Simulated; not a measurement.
**Ni: geometry relaxation**

- system: Ni (2 atoms in the cell)
- method: DFT, LDA, plane waves, PAW, PAW set soft_1

The structure derives from a Materials Project entry.

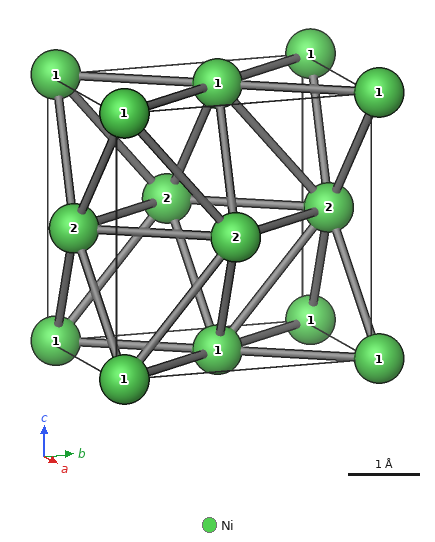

*The starting structure (ball-and-stick view of the cell 2 times as large as that of the calculation, set on its symmetry axes, seen slightly off an axis; atoms are numbered from 1 in the order of the input).*

Input file
```yaml
crystal:
  lattice:
    - [-1.3590661858, 1.3590661858, 1.3590661858]
    - [1.3590661858, -1.3590661858, 1.3590661858]
    - [2.7181323716, 2.7181323716, 0.0]
  atoms:
    - { symbol: Ni, position: [0.0315555098, -0.0315555098, 0.0] }
    - { symbol: Ni, position: [0.4684444902, 0.5315555098, 0.5] }
basis:
  ecutwfc: 520.0
kpoints:
  mp_grid: { grid: [20, 20, 12] }
hamiltonian:
  xc: lda
  pseudopotentials: { kind: paw, paw: { folder: soft_1 } }
scf:
  occupations: { method: gaussian, width: 0.15 }
  convergence: { dr2_threshold: 0.0 }
  max_iter: 80
output:
  forces: true
  eigenvalues: true
  stress: true
relax:
  adjacent_minimum: "off"
  f_tol: 0.01
  max_steps: 50
```

Machine: 2 threads of Arm Neoverse N1, 98 GiB of memory available, shared host.

Command:
```bash
dft run input.yaml --threads 2 --pin off --max-ram 4096MiB --backend cpu --events-out ev --progress --plain --runs-dir out
```

Output
```
Error: invalid value for `scf.convergence.dr2_threshold`: must be finite and > 0; got 0 eV
```

Outcome

| quantity | value |
| --- | --- |
| outcome | refused by the program |
| space group (tolerance 0.01 Å) | Cmcm (63) |

Diagnosis

A setting was made wrong on purpose: a threshold that can't be met (`scf.convergence.dr2_threshold`). The program refused the input: “invalid value for `scf.convergence.dr2_threshold`: must be finite and > 0; got 0 eV”

Run time: the run behind this (2 atoms in its input) lasted 0.04 s of wall time on 2 threads of Arm Neoverse N1. The machine was shared with other jobs. The program was a development build.
